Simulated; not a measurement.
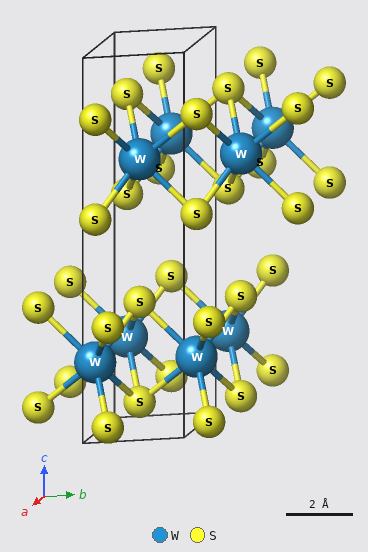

The starting point is a crystal of WS$_{2}$ (set up in P6_3/mmc). The picture is a ball-and-stick view of the cell of the calculation, repeated 2 × 2 × 1 with one cell outlined, seen slightly off an axis.

Theory: DFT PBE+D3(BJ), scalar-relativistic, plane waves, PAW. (plane-wave cutoff 420 eV; k-point mesh 12 × 12 × 4; occupations gaussian; smearing width 0.02 eV; no spin polarisation)

Now this is done to it. The crystal is put under a hydrostatic pressure of 20 GPa. Cell and atoms are relaxed at that pressure.

What does the calculation give for the changed structure?

Answer. Energy change: +140 meV per atom. The pressure goes from 0.0 to 20.0 GPa. The gap on the k-mesh: 0.89 eV before, 0.12 eV after. The volume changes by −16.6 %, with a = b 3.154 → 3.025 Å (−4.1 %), c 12.146 → 11.011 Å (−9.3 %). The largest moves relative to the cell, 0.16 Å, are those of S atoms. W stays in place. Some distances before and after: S–W 2.407 → 2.360 Å. The space group stays P6_3/mmc (No. 194).

The changed structure in the same view:

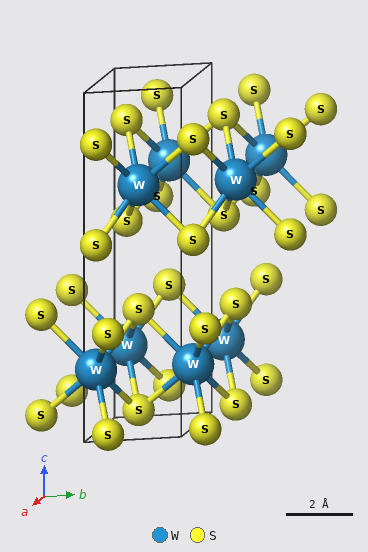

Of two of the runs behind this (inputs of 6 atoms), the shorter needed 29 s of wall time and the longer 66 s, on one thread of Arm Neoverse V2 or Intel Xeon Platinum 8259CL (Skylake/Cascade Lake). Among them: PBE+D3(BJ) cell relaxation, 29 s. The hosts were shared, so the times are rough. The program was a development build.
